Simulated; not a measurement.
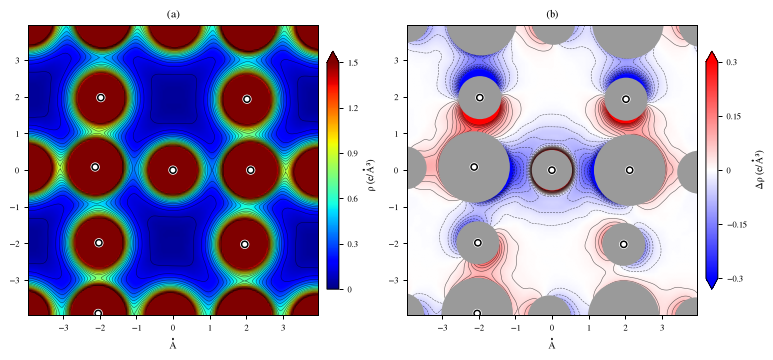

A point defect in BaTiO3, in a 40-site supercell (relaxed): (a) valence pseudo-density and (b) its difference from the perfect crystal, on a plane through the defect site (centre) and two of its neighbours; periodic copies of the defect may show near the edges. Circles mark nuclei; grey discs cover the cores in (b).

Host space group Pm-3m; k mesh 2×2×2, Gaussian smearing of 0.05 eV; spin-polarised. Periodic copies of the defect are only 8.0 Å apart, so its states may overlap. The defect started at one place with small seeded moments; other sites and spin states weren't tried.

These are results of DFT PBE, scalar-relativistic, plane waves, PAW, not measurements.

> Which defect is it: a barium vacancy, a titanium vacancy or F on an oxygen site?

F on an oxygen site: the site holds an atom whose density differs from that of its host twins. Counted by group (filled d shells left out), the cell holds 1 valence electron more than the perfect one, and a moment of 0.4 μB.

Timing: 3 timed runs behind this (inputs of 40 atoms) needed 11 s to 30 min of wall time each, on 4 threads of Arm Neoverse N1. Launch command: `dft run input.yaml --threads 4 --pin off --max-ram 10240MiB --backend cpu --events-out ev --progress --plain --runs-dir out`. The machines were shared with other jobs. The program was a development build.
